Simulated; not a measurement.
Single-point calculation of LaWN3 (charge +1) (part 1 of 2)

- system: LaWN3 (defect cell, 20 atoms in the cell, total charge +1)
- method: DFT PBE+U, scalar-relativistic, plane waves, PAW, Ueff = 4 eV on N p, spin-polarised

The structure derives from a Materials Project entry. It belongs to a series of runs on one base structure; here: charge +1, started evenly, atoms held. Figures and captions count atoms from 1; the log counts them from 0 in places.

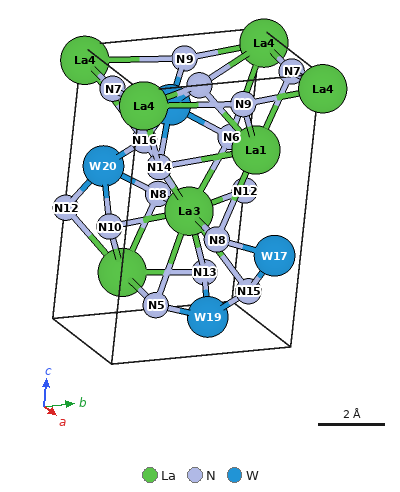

**Figure 1.** The structure (ball-and-stick view of the cell of the calculation, seen slightly off an axis; atoms are numbered from 1 in the order of the input). An atom can appear more than once, as a periodic image.

## The input
```yaml
crystal:
  lattice:
    - [-5.6956149904, 0.0, 0.0]
    - [-2.8478074952, 4.9325472719, 0.0]
    - [-2.8478074952, 1.644182424, -9.2900539169]
  atoms:
    - { symbol: La, position: [0.7677925262, 0.7677925262, 0.6966224213] }
    - { symbol: La, position: [0.2677925262, 0.2677925262, 0.1966224213] }
    - { symbol: La, position: [0.5177925262, 0.5177925262, 0.4466224213] }
    - { symbol: La, position: [0.0177925262, 0.0177925262, 0.9466224213] }
    - { symbol: "N", position: [0.8257766161, 0.2758206586, 0.1694020111], spin: 0.083 }
    - { symbol: "N", position: [0.3257766161, 0.7758206586, 0.6694020111], spin: 0.083 }
    - { symbol: "N", position: [0.4790007141, 0.0258206586, 0.9194020111], spin: 0.083 }
    - { symbol: "N", position: [0.9790007141, 0.5258206586, 0.4194020111], spin: 0.083 }
    - { symbol: "N", position: [0.0258206586, 0.5757766161, 0.9194020111], spin: 0.083 }
    - { symbol: "N", position: [0.5258206586, 0.0757766161, 0.4194020111], spin: 0.083 }
    - { symbol: "N", position: [0.5757766161, 0.4790007141, 0.9194020111], spin: 0.083 }
    - { symbol: "N", position: [0.0757766161, 0.9790007141, 0.4194020111], spin: 0.083 }
    - { symbol: "N", position: [0.2758206586, 0.7290007141, 0.1694020111], spin: 0.083 }
    - { symbol: "N", position: [0.7758206586, 0.2290007141, 0.6694020111], spin: 0.083 }
    - { symbol: "N", position: [0.7290007141, 0.8257766161, 0.1694020111], spin: 0.083 }
    - { symbol: "N", position: [0.2290007141, 0.3257766161, 0.6694020111], spin: 0.083 }
    - { symbol: W, position: [0.8924649799, 0.8924649799, 0.3226050603] }
    - { symbol: W, position: [0.3924649799, 0.3924649799, 0.8226050603] }
    - { symbol: W, position: [0.6424649799, 0.6424649799, 0.0726050603] }
    - { symbol: W, position: [0.1424649799, 0.1424649799, 0.5726050603] }
total_charge: 1
basis:
  ecutwfc: 420
  xc_grid: 2
kpoints:
  mp_grid: { grid: [3, 3, 3], shift: [0.0, 0.0, 0.0] }
hamiltonian:
  xc: pbe
  hubbard: { sites: [{ species: "N", l: p, u_eff: 4.0 }] }
scf:
  occupations: { method: gaussian, width: 0.02 }
  lower_state_search: "off"
output:
  forces: true
  stress: false
  eigenvalues: true
  populations: true
  write_density: true
  write_potential: true
  elf: true
  volumetric_format: npy
magnetization:
  spin_polarized: true
```

Machine: 8 threads of Intel Xeon @ 2.50GHz (Skylake/Cascade Lake), 32 GiB of memory available, shared host.

Command:
```bash
dft run input.yaml --threads 8 --pin off --max-ram 14336MiB --backend cpu --events-out ev --progress --plain --runs-dir out
```

## Log
```
La: projections on atomic orbitals take those of the free atom [Kr 4d10] 4f0 5s2 5p6 5d1 6s2, of charge +0.00 (hamiltonian.pseudopotentials.projection_atoms); the dataset's partial waves leave at most 1.9e-5 of an orbital's norm unspanned inside its sphere
N: projections on atomic orbitals take those of the free atom [He] 2s2 2p3, of charge +0.00 (hamiltonian.pseudopotentials.projection_atoms); the dataset's partial waves leave at most 9.3e-9 of an orbital's norm unspanned inside its sphere
W: projections on atomic orbitals take those of the free atom [Kr 4d10 4f14] 5s2 5p6 5d4 6s2, of charge +0.00 (hamiltonian.pseudopotentials.projection_atoms); the dataset's partial waves leave at most 6.5e-5 of an orbital's norm unspanned inside its sphere
Engine: dft, x86_64-unknown-linux-gnu
Pseudopotentials: kind: paw
Pseudopotential: La, paw, valence charge 11, recommended cutoff 420 eV (normal), La.paw
Pseudopotential: N, paw, valence charge 5, recommended cutoff 420 eV (normal), N.paw
Pseudopotential: W, paw, valence charge 14, recommended cutoff 420 eV (normal), W.paw
Functional definition: PBE
  parameter kappa = 0.804
  parameter beta = 0.06672455060314922
  exchange = pbe_x(kappa = kappa, mu = beta*pi^2/3)
  correlation = pbe_c(beta = beta)
Crystal: 20 atoms, lattice volume = 260.994 Å³
Basis set: ecut = 420 eV, 5173 PW (Γ), exchange–correlation on 80×80×144 points (8 copies of the dense FFT grid, shifted against one another)
Bands: 100, of which v1, the nominal top of the filled ones, is band 80 counted from 1 (79 counted from 0)
Symmetry: 12 space group operations
Space group: R3c (ITA 161), of the structure as read, at distance tolerance 6.4e-5 Å
Magnetic group: BNS 161.69 (UNI 1299), of the structure as read, at distance tolerance 6.4e-5 Å
k-points: 6 of 27 (time reversal used)
Non-local potential: La, projectors of the file, l = 0: 3, l = 1: 2, l = 2: 2, l = 3: 3
Non-local potential: N, projectors of the file, l = 0: 2, l = 1: 2, l = 2: 1
Non-local potential: W, projectors of the file, l = 0: 3, l = 1: 2, l = 2: 2, l = 3: 1
PAW form: soft (Blöchl's): semilocal exchange-correlation on the pseudo side does not see the compensation charge
PAW one-centre angular grid: La, 590 points (default); XC on 64 Gauss nodes
PAW one-centre angular grid: N, 110 points (default); XC on 64 Gauss nodes
PAW one-centre angular grid: W, 590 points (default); XC on 64 Gauss nodes
Initial density: superposition of atomic densities (chi_scale 0.1, normalization cell, long waves kept (reshape's long-wave potential 0.00 eV rms))
Starting moments: Σ|m| = 0.996 μB on 12 of 20 sites
Initial wavefunctions: pseudopotential atomic-orbital guess
Functional: x = pbe(κ = 0.804, μ = 0.2195149727645171), c = pbe(β = 0.06672455060314922)
SCF iter   1: F=—  HF=-71162.837795 eV  |F-HF|=—  |Δ(HF+E_count)|=         —  Δρ=6.77e-2 (↑6.77e-2 ↓6.55e-2)  dr2=6.80e1  dr2_m=1.42e-2  M=1.000 μB ∫|m|=1.231 μB  β_m=1.00  ethr=3.10e-3  ⟨swp⟩=4.0  Hψ=4210  notcnv=0
preconditioner: auto → Kerker (q_TF=auto, 2.512 Å⁻¹)  [metal: Δε(μ)=0.004 eV  Ē_g=9.745 eV  σ=0.020 eV  W_gap=0.12  n_scr=60 (ndim 8)  ℏωp=25.1 eV  f_vac=0.000  D(μ)=11.29/eV (n_scr^D=110)]
spin=Collinear: Kerker preconditioning applied to the charge; magnetization (m = ρ↑ − ρ↓) channel mixes plain (no charge-response kernel on spin).
SCF iter   2: F=—  HF=-71154.644362 eV  |F-HF|=—  |Δ(HF+E_count)|=    8.19e0  Δρ=3.99e-2 (↑3.99e-2 ↓3.87e-2)  dr2=2.55e1  dr2_m=3.19e-3  M=1.000 μB ∫|m|=1.365 μB  β_m=1.00  ethr=3.10e-3  ⟨swp⟩=3.8  Hψ=2245  notcnv=0  defer=162
SCF iter   3: F=—  HF=-71150.417348 eV  |F-HF|=—  |Δ(HF+E_count)|=    4.23e0  Δρ=1.86e-2 (↑1.81e-2 ↓1.86e-2)  dr2=2.70e0  dr2_m=1.48e-3  M=0.975 μB ∫|m|=1.513 μB  β_m=1.00  ethr=3.10e-3  ⟨swp⟩=5.9  Hψ=3717  notcnv=0  defer=185
SCF iter   4: F=—  HF=-71151.007924 eV  |F-HF|=—  |Δ(HF+E_count)|=   5.91e-1  Δρ=1.64e-2 (↑1.64e-2 ↓1.57e-2)  dr2=3.84e0  dr2_m=6.73e-4  M=1.000 μB ∫|m|=1.587 μB  β_m=1.00  ethr=1.70e-3  ⟨swp⟩=3.3  Hψ=2024  notcnv=0  defer=185
SCF iter   5: F=—  HF=-71150.605616 eV  |F-HF|=—  |Δ(HF+E_count)|=   4.02e-1  Δρ=5.71e-3 (↑4.96e-3 ↓5.71e-3)  dr2=3.54e-1  dr2_m=6.72e-4  M=1.000 μB ∫|m|=1.679 μB  β_m=1.00  ethr=1.70e-3  ⟨swp⟩=4.1  Hψ=1792  notcnv=0  defer=185
SCF iter   6: F=—  HF=-71150.612723 eV  |F-HF|=—  |Δ(HF+E_count)|=   7.11e-3  Δρ=1.77e-3 (↑1.77e-3 ↓1.40e-3)  dr2=2.67e-2  dr2_m=1.43e-4  M=1.000 μB ∫|m|=1.729 μB  β_m=1.00  ethr=2.23e-4  ⟨swp⟩=3.0  Hψ=1973  notcnv=0  defer=185
SCF iter   7: F=—  HF=-71150.664100 eV  |F-HF|=—  |Δ(HF+E_count)|=   5.14e-2  Δρ=4.99e-4 (↑4.92e-4 ↓4.99e-4)  dr2=1.32e-3  dr2_m=7.15e-5  M=1.000 μB ∫|m|=1.767 μB  β_m=0.30  ethr=1.68e-5  ⟨swp⟩=2.4  Hψ=1733  notcnv=0  defer=185
Mixer restart at iter 7: flushing history
spin-set hold released at iteration 7 (site moments contracting): the magnetisation degrees of freedom join the quasi-Newton model from the next iteration; the mixer history was flushed
SCF iter   8: F=—  HF=-71150.690361 eV  |F-HF|=—  |Δ(HF+E_count)|=   2.63e-2  Δρ=6.63e-4 (↑6.63e-4 ↓3.98e-4)  dr2=2.81e-3  dr2_m=9.67e-5  M=1.000 μB ∫|m|=1.785 μB  β_m=0.65  ethr=8.31e-7  ⟨swp⟩=2.4  Hψ=1610  notcnv=0  defer=185
SCF iter   9: F=—  HF=-71150.718852 eV  |F-HF|=—  |Δ(HF+E_count)|=   2.85e-2  Δρ=6.39e-4 (↑3.64e-4 ↓6.39e-4)  dr2=2.05e-3  dr2_m=8.65e-5  M=1.000 μB ∫|m|=1.851 μB  β_m=0.58  ethr=8.31e-7  ⟨swp⟩=2.3  Hψ=2049  notcnv=0  defer=185
SCF iter  10: F=—  HF=-71150.718635 eV  |F-HF|=—  |Δ(HF+E_count)|=   2.17e-4  Δρ=2.10e-4 (↑1.92e-4 ↓2.10e-4)  dr2=1.84e-4  dr2_m=5.72e-5  M=1.000 μB ∫|m|=1.864 μB  β_m=0.79  ethr=8.31e-7  ⟨swp⟩=2.0  Hψ=1584  notcnv=0  defer=185
SCF iter  11: F=—  HF=-71150.718754 eV  |F-HF|=—  |Δ(HF+E_count)|=   1.18e-4  Δρ=5.64e-5 (↑4.96e-5 ↓5.64e-5)  dr2=5.38e-6  dr2_m=5.69e-6  M=1.000 μB ∫|m|=1.897 μB  β_m=0.90  ethr=1.16e-7  ⟨swp⟩=2.1  Hψ=1797  notcnv=0  defer=185
SCF iter  12: F=—  HF=-71150.719070 eV  |F-HF|=—  |Δ(HF+E_count)|=   3.16e-4  Δρ=1.94e-5 (↑1.94e-5 ↓1.81e-5)  dr2=4.14e-7  dr2_m=6.95e-7  M=1.000 μB ∫|m|=1.907 μB  β_m=0.95  ethr=3.39e-9  ⟨swp⟩=2.9  Hψ=2251  notcnv=0  defer=185
iter 13 did not close the SCF: its close was put off for a magnetic moment that had not settled (scf_convergence_deferred on its scf_iter line)
SCF iter  13: F=-71150.719071 eV  HF=-71150.719071 eV  |F-HF|=9.74e-9  |Δ(HF+E_count)|=   1.39e-6  Δρ=5.10e-6 (↑3.69e-6 ↓5.10e-6)  dr2=6.92e-8  dr2_m=3.52e-8  M=1.000 μB ∫|m|=1.911 μB  β_m=0.97  ethr=6.29e-11  ⟨swp⟩=29.5  Hψ=12995  notcnv=0
iter 14 did not close the SCF: its close was put off for a magnetic moment that had not settled (scf_convergence_deferred on its scf_iter line)
SCF iter  14: F=-71150.719071 eV  HF=-71150.719071 eV  |F-HF|=3.52e-9  |Δ(HF+E_count)|=   7.41e-8  Δρ=1.62e-6 (↑9.73e-7 ↓1.62e-6)  dr2=5.96e-9  dr2_m=2.84e-9  M=1.000 μB ∫|m|=1.912 μB  β_m=0.99  ethr=4.35e-11  ⟨swp⟩=6.4  Hψ=7570  notcnv=0
SCF iter  15: F=-71150.719071 eV  HF=-71150.719071 eV  |F-HF|=5.97e-10  |Δ(HF+E_count)|=   9.88e-9  Δρ=5.89e-7 (↑3.15e-7 ↓5.89e-7)  dr2=6.00e-10  dr2_m=3.68e-10  M=1.000 μB ∫|m|=1.912 μB  ethr=3.75e-12  ⟨swp⟩=5.6  Hψ=6768  notcnv=0
SCF 1 converged in 15 iterations: F = -71150.719071 eV  dr2 = 6.00e-10
  greatest PAW one-centre occupation: 1.000 electrons in one spin orbital (limit 2), on the W atom at site 17 (counted from 0), in its partial waves of l = 0
```

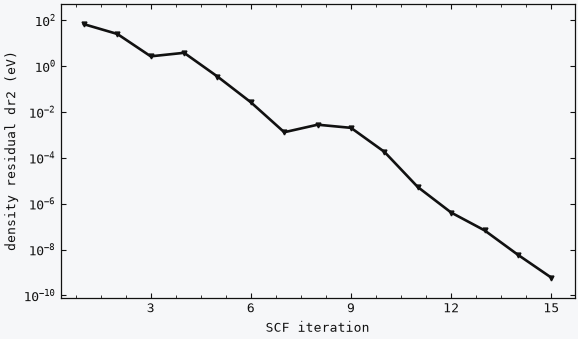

**Figure 2.** Convergence of the self-consistent field: density residual dr2 against the SCF iteration. The residual comes down, with one marked jump up, by a factor of about 2, at step 8.

```
SCF converged after 15 iterations
Magnetization: 1.0000 μB (80.0000 up, 79.0000 down)
Absolute magnetization: 1.9143 μB (∫|ρ↑−ρ↓|, with the PAW one-centre terms)
Spin contamination: 0.0264 ħ² per cell (⟨S²⟩ above its minimum at these occupations)
Per-site moments (μB) at R_I (Å): [(-0.0053020948888487275, 1.066153331885289), (-0.005302094888848691, 1.066153331885289), (-0.005302094888848832, 1.066153331885289), (-0.005302094888848826, 1.066153331885289), (0.09785046446854216, 0.7831984972369874), (0.09785046446854213, 0.7831984972369873), (0.09785046446854202, 0.7831984972369871), (0.09785046446854205, 0.7831984972369873), (0.09785046446854215, 0.7831984972369874), (0.09785046446854213, 0.7831984972369875), (0.09785046446854226, 0.783198497236988), (0.09785046446854209, 0.7831984972369871), (0.09785046446854218, 0.7831984972369871), (0.09785046446854216, 0.7831984972369869), (0.0978504644685421, 0.7831984972369875), (0.09785046446854208, 0.7831984972369873), (-0.041773362848375024, 0.7831984972369871), (-0.04177336284837503, 0.7831984972369871), (-0.041773362848375094, 0.7831984972369871), (-0.04177336284837504, 0.7831984972369869)]
Free energy (F): -71150.719071 eV
Harris-Foulkes:  -71150.719071 eV  (|F-HF|=5.97e-10)
Internal energy: -71150.717463 eV  (E = F + TS)
E sigma→0 (E₀):  -71150.718267 eV
Entropy (-TS):   -0.001609 eV (-0.080 meV/atom)
Fermi energy:    13.392313 eV
--- Per-component energies (eV) ---
  E_band       = -493.945218
  E_kinetic    = 4107.127444
  E_local      = -6780.168247  (includes V_loc(G=0)·N_el)
  E_nonlocal   = 919.631192
  E_hartree    = 2361.745970
  E_xc         = -2336.733349
  E_vxc        = -2449.027303  (∫ρ·V_xc dr)
  E_hubbard    = 30.499679  (on-site DFT+U / exact-exchange correction)
  E_vhub       = -38.791150  (the Hubbard potential's part of the band-sum identity)
  E_paw        = -57436.521227  (= ΣΔE_a)
  E_vpaw       = -976.210433  (= ΣTr[D̂ρ^β])
  E_aug_tail   = 0.000975  (compensation charges beyond the density's cutoff)
  E_ewald      = -12016.299900
  E_smearing   = -0.001609  (= −TS)
  E_closure    = -0.000000  (closes the sum)
  E_deformation_potential = 23.123766  (in the stress; not in F)
  Σ components = -71150.719071   (vs F -71150.719071, Δ=0.00e0)
--- Forces (eV/Å), atoms counted from 1 ---
  atom   1  La     0.00000000    -0.00000000     0.08961496
  atom   2  La     0.00000000    -0.00000000     0.08961496
  atom   3  La    -0.00000000    -0.00000000     0.08961496
  atom   4  La    -0.00000000    -0.00000000     0.08961496
  atom   5  N      0.12579392    -0.01296185    -0.09269767
  atom   6  N      0.12579392    -0.01296185    -0.09269767
  atom   7  N     -0.12579392    -0.01296185    -0.09269767
  atom   8  N     -0.12579392    -0.01296185    -0.09269767
  atom   9  N      0.07412224    -0.10245980    -0.09269767
  atom  10  N      0.07412224    -0.10245980    -0.09269767
  atom  11  N      0.05167167     0.11542165    -0.09269767
  atom  12  N      0.05167167     0.11542165    -0.09269767
  atom  13  N     -0.05167167     0.11542165    -0.09269767
  atom  14  N     -0.05167167     0.11542165    -0.09269767
  atom  15  N     -0.07412224    -0.10245980    -0.09269767
  atom  16  N     -0.07412224    -0.10245980    -0.09269767
  atom  17  W     -0.00000000    -0.00000000     0.18848267
  atom  18  W     -0.00000000    -0.00000000     0.18848267
  atom  19  W      0.00000000    -0.00000000     0.18848267
  atom  20  W      0.00000000    -0.00000000     0.18848267
  max |Σ_I F_I| component: 1.85e-5 eV/Å
--- Band table (eV; the first three rows and the last of 12) ---
```

The PBE+U single point behind this (20 atoms in its input) needed 11 s of wall time on 8 threads of Intel Xeon Platinum 8259CL (Skylake/Cascade Lake). The machine was shared, and the program was a development build.
